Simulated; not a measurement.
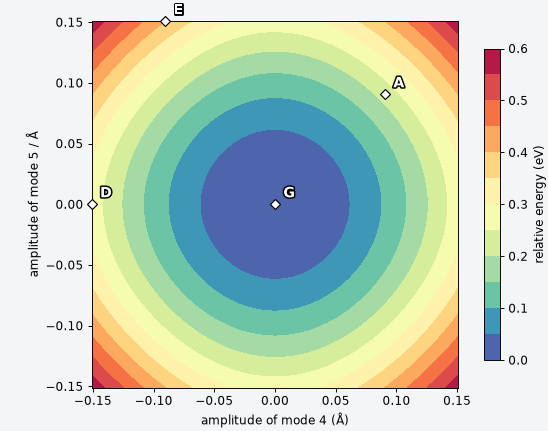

Fe₃Co (P4/mmm, No. 123; 4 atoms in the cell). The energy is mapped over two normal modes frozen in (zone-centre modes of the 4-atom cell of this scan). The first coordinate is: amplitude of mode 4 (181 cm⁻¹), largest displacement; the second: amplitude of mode 5 (181 cm⁻¹), largest displacement. Nothing is relaxed (the cell and all other modes fixed). The grid has 11 × 11 points; 21 points were computed and 100 follow by symmetry. Points are written as (first, second). Energies: eV per cell, counted from the lowest grid point. The electronic state followed may not be the lowest one. Level of theory: DFT PBEsol, scalar-relativistic, plane waves, PAW. Settings: cutoff 520 eV, k-mesh 10×10×14 in the order of the run's cell vectors, gaussian smearing 0.15 eV, spin-polarised.

In the figure: filled contours, lettered points. Between grid points the surface is interpolated.

Is E the lowest point of the computed grid?

Answer. No. E lies 0.400 eV above the lowest grid point, which is at (0.000 Å, 0.000 Å).

What kind of point is each of A, G: minimum, saddle, maximum or slope?

Answer. A: on a slope; G: minimum. (In these two coordinates alone; a stationary point may lie a little off the grid point.)

Rank the lettered points by energy, lowest first.

Answer. G (0.000 eV), A (0.219 eV), D (0.279 eV), E (0.400 eV).

PAW datasets: the set soft_1.

Time and hardware: a run of the calculation behind this (4 atoms in its input) needed 15 min of wall time on 4 threads of Intel Xeon 6975P-C (Granite Rapids). Launch command: `dft run input.yaml --threads 4 --pin off --max-ram 8192MiB --backend cpu --events-out ev --progress --plain --runs-dir out`. The host was shared, and the program was a development build.
